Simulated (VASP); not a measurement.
**Run report: WO$_{3}$, optical-spectrum calculation (part 3 of 3)**

The same run, continued: WO$_{3}$ (Pm-3m, 4 atoms in the cell); Kohn-Sham DFT of a periodic cell, LDA, VASP PAW LDA potentials, recommended, no spin polarisation (VASP 6.6.1); cutoff 520 eV, 7×7×7 k-mesh, Gaussian smearing of 0.02 eV. The structure derives from a Materials Project entry.

Geometry of the input (Å; fractional positions):
```
3.8062  0.0000  0.0000
0.0000  3.8062  0.0000
0.0000  0.0000  3.8062
W  0.0000  0.0000  0.0000
O  0.5000  0.0000  0.0000
O  0.0000  0.5000  0.0000
O  0.0000  0.0000  0.5000
```

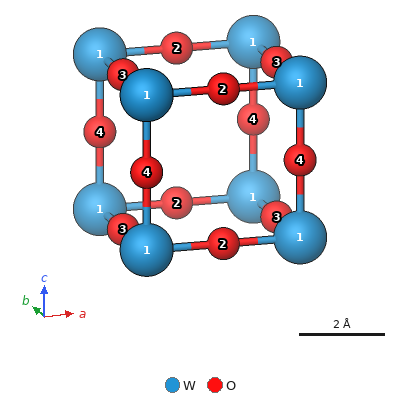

Fig. 1: The structure as given in the input (ball-and-stick view of the cell of the calculation, seen slightly off an axis; atoms are numbered from 1 in the order of the input).

## Parts of OUTCAR, continued
```
   142.05845     0.96667     0.96667     0.96667     0.00000     0.00000    -0.00000
   143.55380     0.96740     0.96740     0.96740     0.00000     0.00000    -0.00000
   145.04915     0.96811     0.96811     0.96811     0.00000     0.00000    -0.00000
   146.54451     0.96879     0.96879     0.96879     0.00000     0.00000    -0.00000
   148.03986     0.96945     0.96945     0.96945     0.00000     0.00000    -0.00000

  frequency dependent IMAGINARY DIELECTRIC FUNCTION (independent particle, no local field effects) current-current
     E(ev)      X         Y         Z        XY        YZ        ZX
  --------------------------------------------------------------------------------------------------------------
     0.00000    26.76244    26.76244    26.76244     0.00000     0.00000     0.00000
     1.49535    13.50108    13.50108    13.50108     0.00000     0.00000     0.00000
     2.99070    17.42532    17.42532    17.42532     0.00000     0.00000     0.00000
     4.48606    11.32129    11.32129    11.32129    -0.00000     0.00000    -0.00000
     5.98141     1.69274     1.69274     1.69274    -0.00000     0.00000     0.00000
     7.47676     1.49091     1.49091     1.49091    -0.00000     0.00000     0.00000
     8.97211     6.09733     6.09733     6.09733    -0.00000    -0.00000    -0.00000
    10.46746     1.94327     1.94327     1.94327     0.00000    -0.00000     0.00000
    11.96282     1.25001     1.25001     1.25001     0.00000     0.00000     0.00000
    13.45817     1.36988     1.36988     1.36988    -0.00000    -0.00000     0.00000
    14.95352     1.31792     1.31792     1.31792     0.00000     0.00000    -0.00000
    16.44887     1.05983     1.05983     1.05983     0.00000    -0.00000    -0.00000
    17.94423     1.70161     1.70161     1.70161     0.00000     0.00000     0.00000
    19.43958     1.02081     1.02081     1.02081     0.00000    -0.00000    -0.00000
    20.93493     1.22306     1.22306     1.22306    -0.00000    -0.00000    -0.00000
    22.43028     0.79604     0.79604     0.79604    -0.00000    -0.00000     0.00000
    23.92563     0.66831     0.66831     0.66831    -0.00000    -0.00000    -0.00000
    25.42099     0.73399     0.73399     0.73399    -0.00000    -0.00000     0.00000
    26.91634     0.75311     0.75311     0.75311    -0.00000    -0.00000     0.00000
    28.41169     0.49409     0.49409     0.49409    -0.00000    -0.00000     0.00000
    29.90704     0.67320     0.67320     0.67320    -0.00000    -0.00000    -0.00000
    31.40239     0.50659     0.50659     0.50659     0.00000    -0.00000    -0.00000
    32.89775     0.31658     0.31658     0.31658    -0.00000    -0.00000    -0.00000
    34.39310     0.24710     0.24710     0.24710     0.00000     0.00000     0.00000
    35.88845     0.14027     0.14027     0.14027     0.00000     0.00000    -0.00000
    37.38380     0.20829     0.20829     0.20829     0.00000     0.00000    -0.00000
    38.87915     0.22776     0.22776     0.22776     0.00000     0.00000     0.00000
    40.37451     0.79610     0.79610     0.79610     0.00000     0.00000     0.00000
    41.86986     1.10131     1.10131     1.10131     0.00000    -0.00000    -0.00000
    43.36521     0.77070     0.77070     0.77070     0.00000     0.00000    -0.00000
    44.86056     0.32523     0.32523     0.32523    -0.00000    -0.00000    -0.00000
    46.35592     0.20333     0.20333     0.20333     0.00000     0.00000    -0.00000
    47.85127     0.24397     0.24397     0.24397    -0.00000    -0.00000    -0.00000
    49.34662     0.18059     0.18059     0.18059     0.00000     0.00000    -0.00000
    50.84197     0.19598     0.19598     0.19598     0.00000    -0.00000    -0.00000
    52.33732     0.04939     0.04939     0.04939     0.00000    -0.00000     0.00000
    53.83268     0.05615     0.05615     0.05615    -0.00000    -0.00000     0.00000
    55.32803     0.14579     0.14579     0.14579    -0.00000     0.00000    -0.00000
    56.82338     0.03805     0.03805     0.03805     0.00000     0.00000     0.00000
    58.31873     0.03177     0.03177     0.03177     0.00000     0.00000     0.00000
    59.81408     0.04203     0.04203     0.04203     0.00000     0.00000    -0.00000
    61.30944     0.05239     0.05239     0.05239     0.00000     0.00000     0.00000
    62.80479     0.03965     0.03965     0.03965     0.00000     0.00000     0.00000
    64.30014     0.02639     0.02639     0.02639     0.00000     0.00000     0.00000
    65.79549     0.01058     0.01058     0.01058     0.00000     0.00000     0.00000
    67.29084     0.00576     0.00576     0.00576     0.00000     0.00000     0.00000
    68.78620     0.00415     0.00415     0.00415     0.00000     0.00000     0.00000
    70.28155     0.00945     0.00945     0.00945    -0.00000    -0.00000     0.00000
    71.77690     0.00505     0.00505     0.00505    -0.00000     0.00000    -0.00000
    73.27225     0.00348     0.00348     0.00348    -0.00000    -0.00000    -0.00000
    74.76761     0.00928     0.00928     0.00928    -0.00000    -0.00000     0.00000
    76.26296     0.01076     0.01076     0.01076     0.00000    -0.00000     0.00000
    77.75831     0.00601     0.00601     0.00601    -0.00000     0.00000    -0.00000
    79.25366     0.01496     0.01496     0.01496    -0.00000    -0.00000    -0.00000
    80.74901     0.00377     0.00377     0.00377    -0.00000    -0.00000     0.00000
    82.24437     0.00170     0.00170     0.00170    -0.00000    -0.00000     0.00000
    83.73972     0.00323     0.00323     0.00323     0.00000     0.00000    -0.00000
    85.23507     0.00396     0.00396     0.00396     0.00000     0.00000     0.00000
    86.73042     0.00263     0.00263     0.00263     0.00000     0.00000    -0.00000
    88.22577     0.00023     0.00023     0.00023     0.00000     0.00000     0.00000
    89.72113     0.00010     0.00010     0.00010     0.00000     0.00000     0.00000
    91.21648     0.00013     0.00013     0.00013     0.00000     0.00000     0.00000
    92.71183     0.00007     0.00007     0.00007     0.00000    -0.00000     0.00000
    94.20718     0.00010     0.00010     0.00010     0.00000     0.00000    -0.00000
    95.70253     0.00004     0.00004     0.00004     0.00000     0.00000    -0.00000
    97.19789     0.00005     0.00005     0.00005     0.00000     0.00000    -0.00000
    98.69324     0.00007     0.00007     0.00007     0.00000     0.00000     0.00000
   100.18859     0.00010     0.00010     0.00010     0.00000     0.00000    -0.00000
   101.68394     0.00011     0.00011     0.00011     0.00000     0.00000     0.00000
   103.17930     0.00004     0.00004     0.00004     0.00000     0.00000     0.00000
   104.67465     0.00009     0.00009     0.00009    -0.00000    -0.00000    -0.00000
   106.17000     0.00005     0.00005     0.00005     0.00000    -0.00000     0.00000
   107.66535     0.00005     0.00005     0.00005     0.00000     0.00000     0.00000
   109.16070     0.00006     0.00006     0.00006    -0.00000    -0.00000     0.00000
   110.65606     0.00008     0.00008     0.00008     0.00000     0.00000     0.00000
   112.15141     0.00005     0.00005     0.00005     0.00000     0.00000     0.00000
   113.64676     0.00009     0.00009     0.00009    -0.00000    -0.00000     0.00000
   115.14211     0.00007     0.00007     0.00007     0.00000     0.00000    -0.00000
   116.63746     0.00003     0.00003     0.00003     0.00000    -0.00000    -0.00000
   118.13282     0.00006     0.00006     0.00006     0.00000    -0.00000     0.00000
   119.62817     0.00004     0.00004     0.00004     0.00000     0.00000    -0.00000
   121.12352     0.00006     0.00006     0.00006    -0.00000     0.00000     0.00000
   122.61887     0.00001     0.00001     0.00001    -0.00000    -0.00000     0.00000
   124.11422     0.00001     0.00001     0.00001     0.00000     0.00000     0.00000
   125.60958     0.00001     0.00001     0.00001     0.00000     0.00000     0.00000
   127.10493     0.00001     0.00001     0.00001     0.00000     0.00000     0.00000
   128.60028     0.00000     0.00000     0.00000     0.00000     0.00000     0.00000
   130.09563     0.00000     0.00000     0.00000     0.00000     0.00000     0.00000
   131.59099     0.00000     0.00000     0.00000     0.00000     0.00000     0.00000
   133.08634     0.00000     0.00000     0.00000     0.00000     0.00000     0.00000
   134.58169     0.00000     0.00000     0.00000     0.00000     0.00000     0.00000
   136.07704     0.00000     0.00000     0.00000     0.00000     0.00000     0.00000
   137.57239     0.00000     0.00000     0.00000     0.00000     0.00000     0.00000
   139.06775     0.00000     0.00000     0.00000     0.00000     0.00000     0.00000
   140.56310     0.00000     0.00000     0.00000     0.00000     0.00000     0.00000
   142.05845     0.00000     0.00000     0.00000     0.00000     0.00000     0.00000
   143.55380     0.00000     0.00000     0.00000     0.00000     0.00000     0.00000
   145.04915     0.00000     0.00000     0.00000     0.00000     0.00000     0.00000
   146.54451     0.00000     0.00000     0.00000     0.00000     0.00000     0.00000
   148.03986     0.00000     0.00000     0.00000     0.00000     0.00000     0.00000

  frequency dependent      REAL DIELECTRIC FUNCTION (independent particle, no local field effects) current-current
     E(ev)        X           Y           Z          XY          YZ          ZX
  --------------------------------------------------------------------------------------------------------------
     0.00000    10.92332    10.92332    10.92332     0.00000     0.00000     0.00000
     1.49535    22.06471    22.06471    22.06471     0.00000     0.00000     0.00000
     2.99070     7.65139     7.65139     7.65139     0.00000     0.00000     0.00000
     4.48606     0.48220     0.48220     0.48220    -0.00000    -0.00000    -0.00000
     5.98141    -0.93746    -0.93746    -0.93746    -0.00000    -0.00000     0.00000
     7.47676     3.46865     3.46865     3.46865    -0.00000    -0.00000     0.00000
     8.97211     1.33338     1.33338     1.33338    -0.00000    -0.00000     0.00000
    10.46746     1.40565     1.40565     1.40565     0.00000    -0.00000     0.00000
    11.96282     0.14329     0.14329     0.14329     0.00000     0.00000     0.00000
    13.45817     0.70352     0.70352     0.70352     0.00000    -0.00000    -0.00000
    14.95352     0.92764     0.92764     0.92764     0.00000    -0.00000    -0.00000
    16.44887     0.77407     0.77407     0.77407     0.00000     0.00000    -0.00000
    17.94423     0.89038     0.89038     0.89038    -0.00000    -0.00000    -0.00000
    19.43958     0.65067     0.65067     0.65067    -0.00000    -0.00000    -0.00000
    20.93493     0.49765     0.49765     0.49765    -0.00000    -0.00000    -0.00000
    22.43028     0.46218     0.46218     0.46218     0.00000     0.00000    -0.00000
    23.92563     0.42247     0.42247     0.42247    -0.00000    -0.00000    -0.00000
    25.42099     0.28449     0.28449     0.28449     0.00000     0.00000     0.00000
    26.91634     0.42469     0.42469     0.42469     0.00000     0.00000    -0.00000
    28.41169     0.37282     0.37282     0.37282    -0.00000    -0.00000    -0.00000
    29.90704     0.48240     0.48240     0.48240     0.00000    -0.00000     0.00000
    31.40239     0.55797     0.55797     0.55797     0.00000     0.00000    -0.00000
    32.89775     0.44850     0.44850     0.44850     0.00000     0.00000     0.00000
    34.39310     0.66490     0.66490     0.66490     0.00000     0.00000    -0.00000
    35.88845     0.75731     0.75731     0.75731    -0.00000    -0.00000    -0.00000
    37.38380     0.94099     0.94099     0.94099     0.00000     0.00000    -0.00000
    38.87915     1.05077     1.05077     1.05077     0.00000     0.00000     0.00000
    40.37451     0.84448     0.84448     0.84448    -0.00000    -0.00000     0.00000
    41.86986     1.22654     1.22654     1.22654    -0.00000     0.00000    -0.00000
    43.36521     0.66172     0.66172     0.66172     0.00000     0.00000    -0.00000
    44.86056     0.56834     0.56834     0.56834    -0.00000     0.00000     0.00000
    46.35592     0.39569     0.39569     0.39569     0.00000    -0.00000     0.00000
    47.85127     0.41424     0.41424     0.41424    -0.00000     0.00000    -0.00000
    49.34662     0.59441     0.59441     0.59441     0.00000     0.00000    -0.00000
    50.84197     0.63056     0.63056     0.63056     0.00000    -0.00000     0.00000
    52.33732     0.60350     0.60350     0.60350    -0.00000    -0.00000     0.00000
    53.83268     0.67079     0.67079     0.67079    -0.00000     0.00000     0.00000
    55.32803     0.63195     0.63195     0.63195     0.00000     0.00000    -0.00000
    56.82338     0.68709     0.68709     0.68709     0.00000     0.00000     0.00000
    58.31873     0.73677     0.73677     0.73677    -0.00000    -0.00000     0.00000
    59.81408     0.75642     0.75642     0.75642    -0.00000     0.00000    -0.00000
    61.30944     0.76464     0.76464     0.76464     0.00000     0.00000     0.00000
    62.80479     0.74040     0.74040     0.74040    -0.00000    -0.00000    -0.00000
    64.30014     0.76959     0.76959     0.76959    -0.00000     0.00000     0.00000
    65.79549     0.78592     0.78592     0.78592    -0.00000    -0.00000     0.00000
    67.29084     0.80560     0.80560     0.80560    -0.00000    -0.00000    -0.00000
    68.78620     0.81907     0.81907     0.81907    -0.00000    -0.00000     0.00000
    70.28155     0.83551     0.83551     0.83551    -0.00000    -0.00000     0.00000
    71.77690     0.84421     0.84421     0.84421    -0.00000    -0.00000     0.00000
    73.27225     0.85386     0.85386     0.85386    -0.00000    -0.00000    -0.00000
    74.76761     0.86260     0.86260     0.86260     0.00000     0.00000     0.00000
    76.26296     0.86322     0.86322     0.86322     0.00000     0.00000    -0.00000
    77.75831     0.86798     0.86798     0.86798    -0.00000    -0.00000     0.00000
    79.25366     0.87752     0.87752     0.87752    -0.00000    -0.00000    -0.00000
    80.74901     0.88175     0.88175     0.88175    -0.00000    -0.00000     0.00000
    82.24437     0.88828     0.88828     0.88828    -0.00000     0.00000    -0.00000
    83.73972     0.89169     0.89169     0.89169    -0.00000    -0.00000     0.00000
    85.23507     0.89545     0.89545     0.89545    -0.00000     0.00000    -0.00000
    86.73042     0.89808     0.89808     0.89808    -0.00000    -0.00000    -0.00000
    88.22577     0.90124     0.90124     0.90124    -0.00000    -0.00000     0.00000
    89.72113     0.90635     0.90635     0.90635    -0.00000    -0.00000     0.00000
    91.21648     0.91042     0.91042     0.91042    -0.00000    -0.00000     0.00000
    92.71183     0.91392     0.91392     0.91392    -0.00000    -0.00000     0.00000
    94.20718     0.91730     0.91730     0.91730    -0.00000    -0.00000     0.00000
    95.70253     0.92040     0.92040     0.92040    -0.00000    -0.00000     0.00000
    97.19789     0.92331     0.92331     0.92331    -0.00000    -0.00000     0.00000
    98.69324     0.92604     0.92604     0.92604    -0.00000    -0.00000     0.00000
   100.18859     0.92859     0.92859     0.92859    -0.00000    -0.00000     0.00000
   101.68394     0.93094     0.93094     0.93094    -0.00000    -0.00000     0.00000
   103.17930     0.93314     0.93314     0.93314    -0.00000    -0.00000     0.00000
   104.67465     0.93532     0.93532     0.93532    -0.00000    -0.00000     0.00000
   106.17000     0.93740     0.93740     0.93740    -0.00000    -0.00000     0.00000
   107.66535     0.93933     0.93933     0.93933    -0.00000    -0.00000     0.00000
   109.16070     0.94114     0.94114     0.94114    -0.00000    -0.00000     0.00000
   110.65606     0.94292     0.94292     0.94292    -0.00000    -0.00000     0.00000
   112.15141     0.94454     0.94454     0.94454    -0.00000    -0.00000     0.00000
   113.64676     0.94617     0.94617     0.94617    -0.00000    -0.00000     0.00000
   115.14211     0.94763     0.94763     0.94763    -0.00000    -0.00000    -0.00000
   116.63746     0.94908     0.94908     0.94908    -0.00000    -0.00000     0.00000
   118.13282     0.95054     0.95054     0.95054    -0.00000    -0.00000     0.00000
   119.62817     0.95183     0.95183     0.95183    -0.00000    -0.00000     0.00000
   121.12352     0.95310     0.95310     0.95310    -0.00000    -0.00000     0.00000
   122.61887     0.95434     0.95434     0.95434    -0.00000    -0.00000     0.00000
   124.11422     0.95552     0.95552     0.95552    -0.00000    -0.00000     0.00000
   125.60958     0.95666     0.95666     0.95666    -0.00000    -0.00000     0.00000
   127.10493     0.95776     0.95776     0.95776    -0.00000    -0.00000     0.00000
   128.60028     0.95881     0.95881     0.95881    -0.00000    -0.00000     0.00000
   130.09563     0.95982     0.95982     0.95982    -0.00000    -0.00000     0.00000
   131.59099     0.96079     0.96079     0.96079    -0.00000    -0.00000     0.00000
   133.08634     0.96172     0.96172     0.96172    -0.00000    -0.00000     0.00000
   134.58169     0.96262     0.96262     0.96262    -0.00000    -0.00000     0.00000
   136.07704     0.96349     0.96349     0.96349    -0.00000    -0.00000     0.00000
   137.57239     0.96433     0.96433     0.96433    -0.00000    -0.00000     0.00000
   139.06775     0.96514     0.96514     0.96514    -0.00000    -0.00000     0.00000
   140.56310     0.96592     0.96592     0.96592    -0.00000    -0.00000     0.00000
   142.05845     0.96667     0.96667     0.96667    -0.00000    -0.00000     0.00000
   143.55380     0.96740     0.96740     0.96740    -0.00000    -0.00000     0.00000
   145.04915     0.96811     0.96811     0.96811    -0.00000    -0.00000     0.00000
   146.54451     0.96879     0.96879     0.96879    -0.00000    -0.00000     0.00000
   148.03986     0.96945     0.96945     0.96945    -0.00000    -0.00000     0.00000
```

## CONTCAR
```
WO3
   1.00000000000000
     3.8062047500000000    0.0000000000000000    0.0000000000000000
     0.0000000000000000    3.8062047500000000    0.0000000000000000
     0.0000000000000000    0.0000000000000000    3.8062047500000000
  W               O
     1     3
Direct
     0.0000000000000000    0.0000000000000000    0.0000000000000000
     0.5000000000000000    0.0000000000000000    0.0000000000000000
     0.0000000000000000    0.5000000000000000    0.0000000000000000
     0.0000000000000000    0.0000000000000000    0.5000000000000000

  0.00000000E+00  0.00000000E+00  0.00000000E+00
  0.00000000E+00  0.00000000E+00  0.00000000E+00
  0.00000000E+00  0.00000000E+00  0.00000000E+00
  0.00000000E+00  0.00000000E+00  0.00000000E+00
```

## Summary

| quantity | value |
| --- | --- |
| outcome | converged |
| space group (tolerance 0.01 Å) | Pm-3m (221) |
| electrons treated | 32 |
| free energy | −39.7152 eV |
| Fermi energy of the self-consistent step | 1.423 eV |
| gap on the k-point mesh | 0.56 eV |
| pressure | −3.32 GPa |
| largest force (length of the vector) | under 0.001 eV/Å |
| hardware | 1 thread of Intel Xeon @ 2.90GHz (Ice Lake), 192 GiB of memory available, shared host |

## Notes

Spin–orbit coupling is left out, which matters for W.
